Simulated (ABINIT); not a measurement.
System: CSO, space group Cm (No. 8), 3 atoms in the primitive cell; a = 4.46 Å, b = 4.46 Å, c = 4.24 Å, α = 97.34°, β = 97.34°, γ = 108.73°. Starting point: PBEsol, PseudoDojo NC SR PBEsol v0.4.1 standard, no spin polarisation, no spin-orbit coupling, 4×4×4 k mesh, 1007 eV cutoff, fixed occupations (ABINIT). Many-body step: G0W0 with cutoff of the screening (Ha) 6.5, bands in the sums 125, wave-function cutoff in the screening (Ha) 22, frequency treatment Godby-Needs plasmon pole and extrapolar completion of the band sums yes.

In PBEsol the smallest gap over these k points is 4.92 eV, with direct gaps of 5.01 eV at Γ, 5.09 eV at M and 5.10 eV at X.

Q: What does G0W0 give?

A: Over the k points that were corrected, the smallest gap goes from 4.92 eV in PBEsol (M to X) to 8.84 eV in G0W0 (M to X), a change of +3.92 eV (+80 %). Counted from the valence top, the lowest empty level moves by +3.96 eV at Γ, +4.05 eV at M and +3.92 eV at X; over the 24 points that were corrected the shifts run from +3.91 to +4.16 eV: a spread of 0.25 eV on a mean of 4.02 eV, so one scissor shift describes this level well. Only two empty levels a point were corrected, so a higher one could drop under them. The quasiparticle weight (renormalisation factor) lies between 0.80 and 0.81 for the top filled and first empty levels.

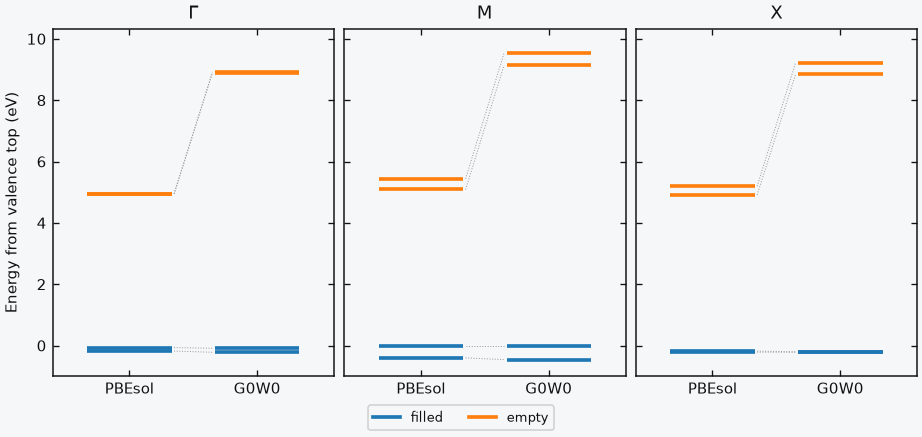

Levels at Γ, M and X in PBEsol and in G0W0, each set counted from its own valence top. Only the states that were corrected are drawn, so degenerate partners can be missing. In reduced coordinates of the cell that was run, M is (0.5, 0, 0) and X is (0.5, −0.5, 0).

| k point | PBEsol direct gap (eV) | G0W0 direct gap (eV) |
| --- | --- | --- |
| Γ | 5.01 | 8.98 |
| M | 5.09 | 9.14 |
| X | 5.10 | 9.04 |

Bands and screening cutoff are small, so the values aren't converged. The cell comes from a database of computed structures, and whether it is the stable form of this composition wasn't checked. Bands, cutoffs and mesh are finite, so these values aren't at the basis limit.

A run of the ABINIT calculation behind this (3 atoms in its input) needed 19 min on 4 MPI ranks of Intel Xeon 6975P-C (Granite Rapids). Launch command: `mpirun --bind-to none -np 4 abinit run.abi > log 2>&1`. The host was shared with other jobs, which can slow a run.
